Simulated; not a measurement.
**KF: one change and its effect**

System: KF (2 atoms in the cell).
Method of run 1: DFT, LDA, PAW with the program's default frozen-core files, scalar-relativistic; levels and slopes on a fine mesh, independent-particle optical spectra, no spin polarisation.

The structure derives from a Materials Project entry. Text and figures count atoms from 1; the logs count them from 0 in places.

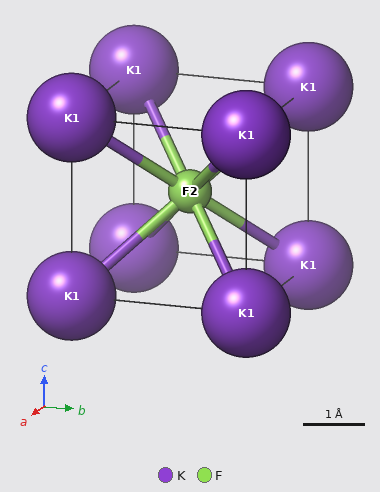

Figure 1. The structure (ball-and-stick view of the cell of the calculation, seen slightly off an axis; atoms are numbered from 1 in the order of the input). Near neighbours in the crystal (not all of them lie inside the picture): K has 8 F at 2.67 Å; F has 8 K at 2.67 Å.

**The input, run 1**
```yaml
crystal:
  lattice:
    - [3.08323018911, 0.0, 0.0]
    - [0.0, 3.08323018911, 0.0]
    - [0.0, 0.0, 3.08323018911]
  atoms:
    - { symbol: K, position: [0.0, 0.0, 0.0] }
    - { symbol: F, position: [0.5, 0.5, 0.5] }
kpoints:
  mp_grid: { grid: [8, 8, 8] }
scf:
  occupations: { method: fixed }
hamiltonian:
  xc: lda
  pseudopotentials: { kind: paw }
output:
  forces: true
  stress: true
  eigenvalues: true
  eigenstates:
    nscf_kmesh: { grid: [12, 12, 12] }
    de_dk: true
    e_range: [-4, 11.2227194668]
  optics:
    e_range: [0, 30]
    de: 0.2
    sigma: 0.25
    bands: { spectra_wanted_up_to: 30 }
    nscf_kmesh: { grid: [12, 12, 12] }
checkpoint:
  write: ck
  write_wavefunctions: false
```

Launched with:
```bash
dft run input.yaml --threads 1 --pin off --max-ram 3072MiB --backend cpu --events-out ev --progress --plain --runs-dir out
```

Hardware: 1 thread of Arm Neoverse V1, 24 GiB of memory available, shared host.

**Output, shortened to warnings, some set-up lines, iterations and results (run 1)**
```
Basis set: ecut = 420 eV, 587 PW (Γ)
Symmetry: 48 space group operations
k-points: 35 of 512
Initial density: superposition of atomic densities (neutral atoms: chi_scale 0, normalization atom), corrected by the library's trained network
[...]
SCF iter   1: F=—  HF=-2292.705964 eV  |F-HF|=—  |Δ(HF+E_count)|=         —  Δρ=2.04e-2  dr2=9.20e-2  ethr=1.77e-3  ⟨swp⟩=4.3  Hψ=2305  notcnv=0  defer=38
SCF iter   2: F=—  HF=-2292.684104 eV  |F-HF|=—  |Δ(HF+E_count)|=   2.19e-2  Δρ=1.30e-2  dr2=2.53e-2  ethr=5.75e-4  ⟨swp⟩=2.0  Hψ=1015  notcnv=0  defer=52
SCF iter   3: F=—  HF=-2292.676624 eV  |F-HF|=—  |Δ(HF+E_count)|=   7.48e-3  Δρ=2.73e-3  dr2=1.16e-3  ethr=1.58e-4  ⟨swp⟩=2.0  Hψ=689  notcnv=0  defer=60
SCF iter   4: F=—  HF=-2292.676251 eV  |F-HF|=—  |Δ(HF+E_count)|=   3.73e-4  Δρ=5.19e-4  dr2=3.11e-5  ethr=7.25e-6  ⟨swp⟩=3.0  Hψ=762  notcnv=0  defer=63
SCF iter   5: F=—  HF=-2292.676242 eV  |F-HF|=—  |Δ(HF+E_count)|=   8.39e-6  Δρ=1.38e-4  dr2=4.35e-6  ethr=1.94e-7  ⟨swp⟩=2.0  Hψ=677  notcnv=0  defer=3
SCF iter   6: F=—  HF=-2292.676242 eV  |F-HF|=—  |Δ(HF+E_count)|=   4.99e-7  Δρ=2.77e-5  dr2=1.71e-7  ethr=2.72e-8  ⟨swp⟩=2.8  Hψ=654  notcnv=0
SCF iter   7: F=—  HF=-2292.676241 eV  |F-HF|=—  |Δ(HF+E_count)|=   1.08e-6  Δρ=3.25e-6  dr2=2.23e-9  ethr=1.07e-9  ⟨swp⟩=3.0  Hψ=691  notcnv=0
SCF iter   8: F=—  HF=-2292.676241 eV  |F-HF|=—  |Δ(HF+E_count)|=  6.06e-10  Δρ=2.35e-7  dr2=1.05e-11  ethr=1.40e-11  ⟨swp⟩=2.5  Hψ=662  notcnv=0
SCF iter   9: F=-2292.676241 eV  HF=-2292.676241 eV  |F-HF|=0.00e0  |Δ(HF+E_count)|=  2.27e-12  Δρ=3.52e-9  dr2=1.25e-15  ethr=1.00e-12  ⟨swp⟩=5.9  Hψ=2005  notcnv=0
SCF 1 converged in 9 iterations: F = -2292.676241 eV  dr2 = 1.25e-15
NSCF: frozen V_eff on 84 k-points
Optics k sum: 0 of 84 k-points
Optics k sum: 5 of 84 k-points
Optics k sum: 9 of 84 k-points
Optics k sum: 13 of 84 k-points
Optics k sum: 17 of 84 k-points
Optics k sum: 21 of 84 k-points
Optics k sum: 26 of 84 k-points
Optics k sum: 30 of 84 k-points
Optics k sum: 34 of 84 k-points
Optics k sum: 38 of 84 k-points
Optics k sum: 42 of 84 k-points
Optics k sum: 47 of 84 k-points
Optics k sum: 51 of 84 k-points
Optics k sum: 55 of 84 k-points
Optics k sum: 59 of 84 k-points
Optics k sum: 63 of 84 k-points
Optics k sum: 68 of 84 k-points
Optics k sum: 72 of 84 k-points
Optics k sum: 76 of 84 k-points
Optics k sum: 80 of 84 k-points
Optics k sum: 84 of 84 k-points
Optics k sum: 0 of 84 k-points
Optics k sum: 5 of 84 k-points
Optics k sum: 9 of 84 k-points
Optics k sum: 13 of 84 k-points
Optics k sum: 17 of 84 k-points
Optics k sum: 21 of 84 k-points
Optics k sum: 26 of 84 k-points
Optics k sum: 30 of 84 k-points
Optics k sum: 34 of 84 k-points
Optics k sum: 38 of 84 k-points
Optics k sum: 42 of 84 k-points
Optics k sum: 47 of 84 k-points
Optics k sum: 51 of 84 k-points
Optics k sum: 55 of 84 k-points
Optics k sum: 59 of 84 k-points
Optics k sum: 63 of 84 k-points
Optics k sum: 68 of 84 k-points
Optics k sum: 72 of 84 k-points
Optics k sum: 76 of 84 k-points
Optics k sum: 80 of 84 k-points
Optics k sum: 84 of 84 k-points
NSCF: frozen V_eff on 84 k-points
[...]
```

Run 2 used a changed input.

**The two runs side by side**

```csv
quantity,run 1,run 2
outcome,converged,converged
free energy per atom (eV),−1146.3381,−1146.3383
gap on the mesh (eV),7.22,7.63
pressure (GPa),0.00,0.00
largest force (eV/Å),0.000,0.000
irreducible k-points,35,20
plane waves at Γ,587,587
wall time (shared host),16 s,16 s
```

What was changed in the input?

The change (lines with − go, lines with + come):
```diff
-  mp_grid: { grid: [8, 8, 8] }
+  mp_grid: { grid: [8, 8, 8], shift: [0.5, 0.5, 0.5] }
```

The free energy of run 2 is 0.14 meV per atom lower, which measures how much it depends on this numerical setting. The gap on the mesh goes from 7.22 to 7.63 eV. The irreducible k-points go from 35 to 20.

**Output, shortened to warnings, some set-up lines, iterations and results (run 2)**
```
Basis set: ecut = 420 eV, 587 PW (Γ)
Symmetry: 48 space group operations
k-points: 20 of 512
Initial density: superposition of atomic densities (neutral atoms: chi_scale 0, normalization atom), corrected by the library's trained network
[...]
SCF iter   1: F=—  HF=-2292.706183 eV  |F-HF|=—  |Δ(HF+E_count)|=         —  Δρ=2.05e-2  dr2=9.25e-2  ethr=1.77e-3  ⟨swp⟩=4.7  Hψ=1342  notcnv=0  defer=23
SCF iter   2: F=—  HF=-2292.684419 eV  |F-HF|=—  |Δ(HF+E_count)|=   2.18e-2  Δρ=1.30e-2  dr2=2.55e-2  ethr=5.78e-4  ⟨swp⟩=2.0  Hψ=582  notcnv=0  defer=32
SCF iter   3: F=—  HF=-2292.676897 eV  |F-HF|=—  |Δ(HF+E_count)|=   7.52e-3  Δρ=2.73e-3  dr2=1.14e-3  ethr=1.59e-4  ⟨swp⟩=2.0  Hψ=393  notcnv=0  defer=35
SCF iter   4: F=—  HF=-2292.676527 eV  |F-HF|=—  |Δ(HF+E_count)|=   3.69e-4  Δρ=5.11e-4  dr2=2.89e-5  ethr=7.13e-6  ⟨swp⟩=3.0  Hψ=426  notcnv=0  defer=36
SCF iter   5: F=—  HF=-2292.676519 eV  |F-HF|=—  |Δ(HF+E_count)|=   8.23e-6  Δρ=1.05e-4  dr2=2.52e-6  ethr=1.81e-7  ⟨swp⟩=2.0  Hψ=386  notcnv=0  defer=1
SCF iter   6: F=—  HF=-2292.676517 eV  |F-HF|=—  |Δ(HF+E_count)|=   2.43e-6  Δρ=1.54e-5  dr2=5.25e-8  ethr=1.58e-8  ⟨swp⟩=2.8  Hψ=368  notcnv=0
SCF iter   7: F=—  HF=-2292.676516 eV  |F-HF|=—  |Δ(HF+E_count)|=   4.52e-7  Δρ=1.48e-6  dr2=4.46e-10  ethr=3.28e-10  ⟨swp⟩=2.6  Hψ=352  notcnv=0
SCF iter   8: F=-2292.676516 eV  HF=-2292.676516 eV  |F-HF|=4.55e-13  |Δ(HF+E_count)|=  9.69e-11  Δρ=9.84e-8  dr2=1.80e-12  ethr=1.00e-12  ⟨swp⟩=4.2  Hψ=1181  notcnv=0
SCF 1 converged in 8 iterations: F = -2292.676516 eV  dr2 = 1.80e-12
NSCF: frozen V_eff on 84 k-points
Optics k sum: 0 of 84 k-points
Optics k sum: 5 of 84 k-points
Optics k sum: 9 of 84 k-points
Optics k sum: 13 of 84 k-points
Optics k sum: 17 of 84 k-points
Optics k sum: 21 of 84 k-points
Optics k sum: 26 of 84 k-points
Optics k sum: 30 of 84 k-points
Optics k sum: 34 of 84 k-points
Optics k sum: 38 of 84 k-points
Optics k sum: 42 of 84 k-points
Optics k sum: 47 of 84 k-points
Optics k sum: 51 of 84 k-points
Optics k sum: 55 of 84 k-points
Optics k sum: 59 of 84 k-points
Optics k sum: 63 of 84 k-points
Optics k sum: 68 of 84 k-points
Optics k sum: 72 of 84 k-points
Optics k sum: 76 of 84 k-points
Optics k sum: 80 of 84 k-points
Optics k sum: 84 of 84 k-points
Optics k sum: 0 of 84 k-points
Optics k sum: 5 of 84 k-points
Optics k sum: 9 of 84 k-points
Optics k sum: 13 of 84 k-points
Optics k sum: 17 of 84 k-points
Optics k sum: 21 of 84 k-points
Optics k sum: 26 of 84 k-points
Optics k sum: 30 of 84 k-points
Optics k sum: 34 of 84 k-points
Optics k sum: 38 of 84 k-points
Optics k sum: 42 of 84 k-points
Optics k sum: 47 of 84 k-points
Optics k sum: 51 of 84 k-points
Optics k sum: 55 of 84 k-points
Optics k sum: 59 of 84 k-points
Optics k sum: 63 of 84 k-points
Optics k sum: 68 of 84 k-points
Optics k sum: 72 of 84 k-points
Optics k sum: 76 of 84 k-points
Optics k sum: 80 of 84 k-points
Optics k sum: 84 of 84 k-points
NSCF: frozen V_eff on 84 k-points
[...]
```
